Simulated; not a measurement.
System: Ca₂AsI, space group R-3m (No. 166).

Structure:
```yaml
crystal:
  lattice:
    - [2.19850, 1.26930, 7.43000]
    - [-2.19850, 1.26930, 7.43000]
    - [0.00000, -2.53861, 7.43000]
  atoms:
    - { symbol: Ca, position: [0.23130, 0.23130, 0.23130] }
    - { symbol: Ca, position: [0.76870, 0.76870, 0.76870] }
    - { symbol: As, position: [0.50000, 0.50000, 0.50000] }
    - { symbol: I, position: [0.00000, 0.00000, 0.00000] }
```

Computed with an electronic-structure code: deformation of a crystal at fixed volume, lengths along the axis scaled against those across it, fractional coordinates fixed, by plane-wave density functional theory with PAW datasets, free energies less that of the undisturbed cell; scalar-relativistic. Level: r2SCAN, no spin polarisation.

- wave cutoff: 500 eV
- k mesh: 12×12×12
- occupations: Gaussian
- smearing width: 0.05 eV
- k shift: (0, 0, 0) (mesh steps)
- start: as given
- path: axial
- axis direction: (0, 0, 1) (Cartesian unit vector)

What does the calculation give for the energy change against relative axial ratio? The relative axial ratio takes the values 0.85, 0.92, 0.96, 1.00, 1.05, 1.10, 1.20.

The energy change is 69.70 meV/atom at relative axial ratio 0.85 and 98.15 meV/atom at 1.20; the lowest computed point is at relative axial ratio 1.00 (0.00 meV/atom), in a single well.

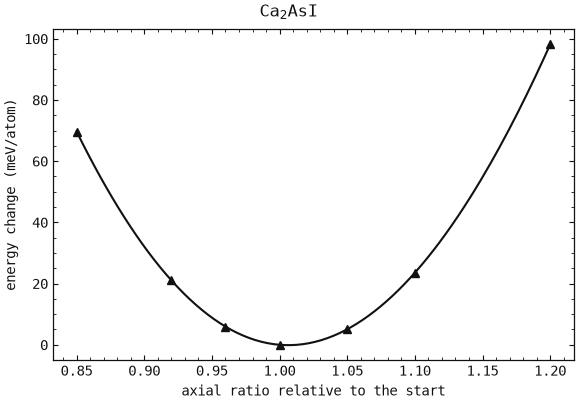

Keep in mind: reference crystal is not relaxed; the atomic fractions, and in a volume scan the shape, are frozen while scaling, which makes layered, chain and framework solids too stiff.

Run times: 7 of the runs behind this (r2SCAN single point; inputs of 4 atoms) needed 69 s to 1.7 min of wall time each (median 77 s), on one thread of Arm Neoverse V2. Launch command: `dft run input.yaml --threads 1 --pin off --max-ram 2560MiB --backend cpu --events-out ev --progress --plain --runs-dir out`. The hosts were shared with other jobs. The program was a development build.
